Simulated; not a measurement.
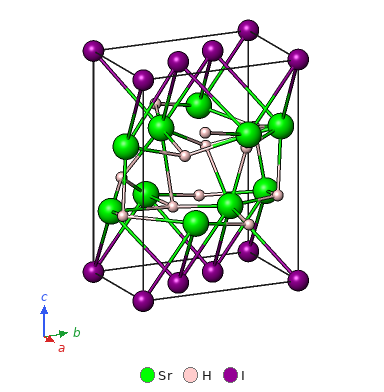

We look at a ball-and-stick model of the crystal slightly off an axis. Atoms at the boundary of the unit cell (the box) are drawn once for each face, edge or corner they touch. Cell: a = 7.550 Å, b = 7.550 Å, c = 7.893 Å, α = 90.00°, β = 90.00°, γ = 120.00°.

- The solid is Sr$_{2}$H$_{3}$I.
- There is no symmetry operation other than the lattice translations (P1).
- It has 18 atoms to the cell (6 Sr, 9 H, 3 I).

Starting structure: a structure listed in the Materials Project. The cell is a frame of a molecular-dynamics run on it. A calculation with the program used it as input.

At this level of theory the cell isn't at rest (force components up to 1.5 eV/Å), so its distances can differ from those at equilibrium, the more so the softer the solid.
